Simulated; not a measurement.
## Geometry relaxation, with input and output: Ag (part 3 of 3)

The same run, continued: Ag (slab, 16 atoms in the cell); DFT PBE+D3(BJ), scalar-relativistic, plane waves, PAW, no spin polarisation; cutoff 420 eV, 6×6×1 k-mesh, Gaussian smearing of 0.1 eV. The structure derives from an entry of the Crystallography Open Database. The input holds or restrains some coordinates.

Geometry of the input (Å; fractional positions):
```
5.7606  0.0000  0.0000
-2.8803  4.9888  0.0000
0.0000  0.0000  24.0553
Ag 0.3333  0.1667  0.3534
Ag 0.3333  0.6667  0.3534
Ag 0.8333  0.1667  0.3534
Ag 0.8333  0.6667  0.3534
Ag 0.6667  0.3333  0.4511
Ag 0.6667  0.8333  0.4511
Ag 0.1667  0.3333  0.4511
Ag 0.1667  0.8333  0.4511
Ag 0.0000  0.5000  0.5489
Ag 0.0000  0.0000  0.5489
Ag 0.5000  0.5000  0.5489
Ag 0.5000  0.0000  0.5489
Ag 0.3333  0.6667  0.6466
Ag 0.3333  0.1667  0.6466
Ag 0.8333  0.6667  0.6466
Ag 0.8333  0.1667  0.6466
```

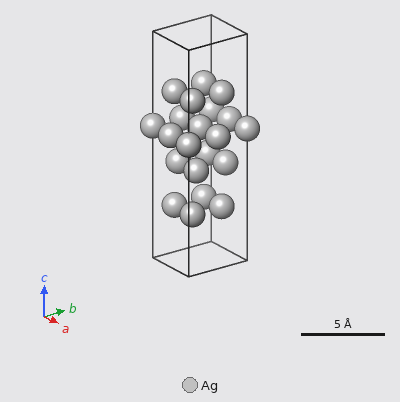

The geometry at step 3 of the log (spheres-only view of the cell of the calculation, with the vacuum cut short, seen slightly off an axis).

Key numbers:

```csv
quantity,value
outcome,converged under the restraints of the input
electrons treated,304
free energy,−121453.2915 eV
"work function, top face",4.50 eV
"work function, bottom face",4.50 eV
Fermi energy,4.154 eV
gap on the k-point mesh,none (metallic)
final volume,691.32 Å³
work function (upper face),4.50 eV
"largest force (length of the vector) at the end, held atoms and coordinates included",0.037 eV/Å
hardware,"4 threads of Intel Xeon (Sapphire Rapids), 64 GiB of memory available, shared host"
wall time,47 s (CPU time 3 min)
peak memory,2.7 GiB
```
